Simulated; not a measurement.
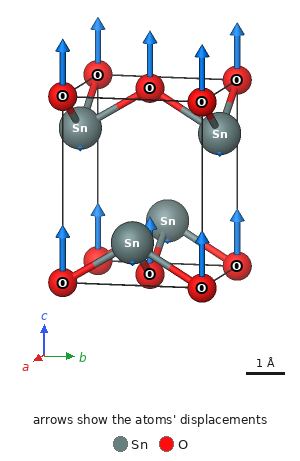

One vibrational mode of a crystal of SnO at the zone centre. The blue arrows give the relative displacements of the atoms. A ball-and-stick model of the cell of the calculation, seen slightly off an axis.

Theory: DFT PBE, scalar-relativistic, plane waves, PAW.

Input
```yaml
crystal:
  lattice:
    - [3.8679333334, 0.0, 0.0]
    - [0.0, 3.8679333334, 0.0]
    - [0.0, 0.0, 5.0735697201]
  atoms:
    - { symbol: Sn, position: [0.0, 0.5, 0.2284938125] }
    - { symbol: Sn, position: [0.5, 0.0, 0.7715061875] }
    - { symbol: O, position: [0.0, 0.0, 0.0] }
    - { symbol: O, position: [0.5, 0.5, 0.0] }
basis:
  ecutwfc: 420
kpoints:
  mp_grid: { grid: [10, 10, 8] }
hamiltonian:
  xc: pbe
scf:
  occupations: { method: fixed }
output:
  eigenvalues: true
phonons:
  method: dfpt
  dielectric: true
  rigid_motions: translations
  eigenvectors: true
  qmesh: [2, 2, 1]
  temperatures: { t_max: 1000, t_step: 100 }
  qpath:
    path:
      - [[0.0, 0.0, 0.0], [0.0, 0.5, 0.0], [0.5, 0.5, 0.0], [0.0, 0.0, 0.0], [0.0, 0.0, 0.5], [0.0, 0.5, 0.5], [0.5, 0.5, 0.5], [0.0, 0.0, 0.5]]
      - [[0.0, 0.5, 0.0], [0.0, 0.5, 0.5]]
      - [[0.5, 0.5, 0.0], [0.5, 0.5, 0.5]]
    npoints: 8
```

Launched with:
```bash
dft run input.yaml --threads 1 --pin off --max-ram 2560MiB --backend cpu --events-out ev --progress --plain --runs-dir out
```

Frequencies are those without the non-analytic (LO–TO) term.

Question: Give the symmetry, activity and frequency of this mode.

Answer: This is the A₂u mode at 11.1 THz, optical level 5 of 6, counted from below, infrared-active by symmetry. The O sublattice moves against the Sn sublattice, along c; the kinetic energy is shared as O 88 %, Sn 12 %. Its infrared intensity is 24 (D/Å)²/amu.

Limits of the set-up: layers or molecules are held without a dispersion correction, so any spacing between them is unreliable.

Cost: the PBE phonon run behind this needed 6.7 min of wall time on one thread of Intel Xeon 6975P-C (Granite Rapids), with a peak memory of 1.9 GiB. The host was shared, and the program was a development build.
